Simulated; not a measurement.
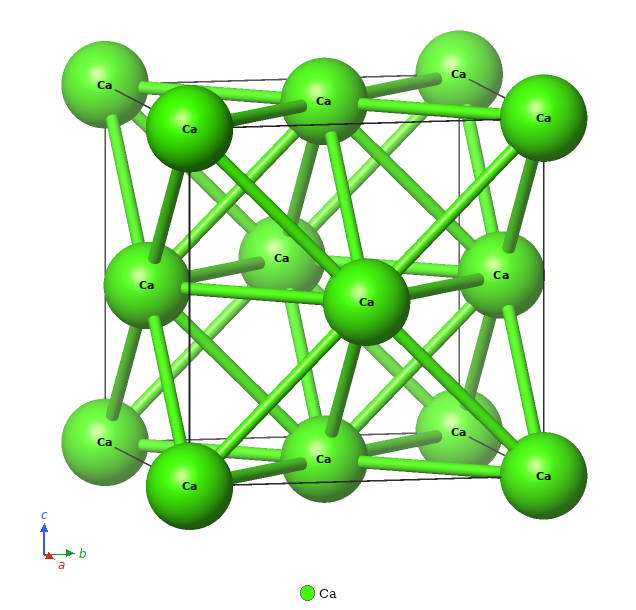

An orthographic ball-and-stick view of the structure, slightly off an axis. The drawn cell (a repeat of the simulation cell) is drawn as a box.

Unit-cell dimensions: a = 5.64 Å, b = 5.64 Å, c = 5.59 Å, α = 90.00°, β = 90.00°, γ = 90.00°.

Counted as bonded: Ca–Ca up to 4.29 Å (cut-off distances).

How many atoms count towards one cell?

4 (calcium), counting shared atoms by their share.

How do the bonded atoms link up through the crystal?

The bonds build a three-dimensional framework.

Which ideal structure underlies this cell?

Strictly the space group is I4/mmm (No. 139, within 0.01 Å). It is a distorted form of a face-centred cubic structure, space group Fm-3m (No. 225) within 0.25 Å: face-centred cubic (Cu type).

The starting point was a measured structure from the Crystallography Open Database. The cell was then strained or its atoms displaced on purpose. The program was used for an electronic-structure calculation on it.

The run behind this needed 2.8 s (wall time) on one thread of Arm Neoverse V2, with a peak memory of 0.33 GiB. Launch command: `dft run input.yaml --threads 1 --pin off --max-ram 3072MiB --backend cpu --events-out ev --progress --plain --runs-dir out`. The host was shared with other jobs. The program was a development build.
